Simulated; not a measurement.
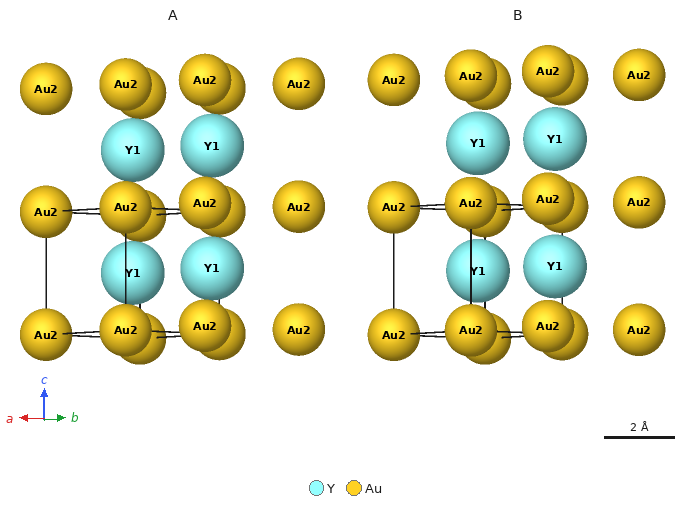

Two geometries of solid YAu (set up in Pm-3m): one is the relaxed structure, the other was perturbed away from it. Style: spheres-only. Shown: the cell of the calculation, repeated 1 × 2 × 2 with one cell outlined, from a free direction.

Method: DFT PBEsol, scalar-relativistic, plane waves, PAW. Set-up: plane-wave cutoff 420 eV; k-point mesh 12 × 12 × 12; occupations gaussian; smearing width 0.1 eV; no spin polarisation.

Which one is perturbed?

Answer. Structure B is the perturbed one. Biaxial strain in the a–b plane, −3.0 %, is applied. The c axis and the atoms are relaxed. Energy change: +19.7 meV per atom. Pressure: 0.0 GPa before, 2.5 GPa after. The principal stresses (compression positive) are 0.0 GPa along c and 3.7 GPa across it. The drawn cell changes as follows: a = b 3.550 → 3.443 Å (−3.0 %), c 3.550 → 3.681 Å (+3.7 %); the volume changes by −2.4 %. No atom moves by more than 0.005 Å relative to the cell. Among the bonded contacts that change: Y–Y 3.550 → 3.443 to 3.681 Å, Au–Y 3.074 → 3.052 Å. The space group (tolerance 0.01 Å) goes from Pm-3m (No. 221) to P4/mmm (No. 123).

Wall time of the runs with 2 atoms in the input, where recorded: PBEsol single point, 3.2 s; PBEsol cell relaxation, 34 s. They ran on one thread (processor not recorded). This isn't a like-for-like benchmark. The program was a development build.
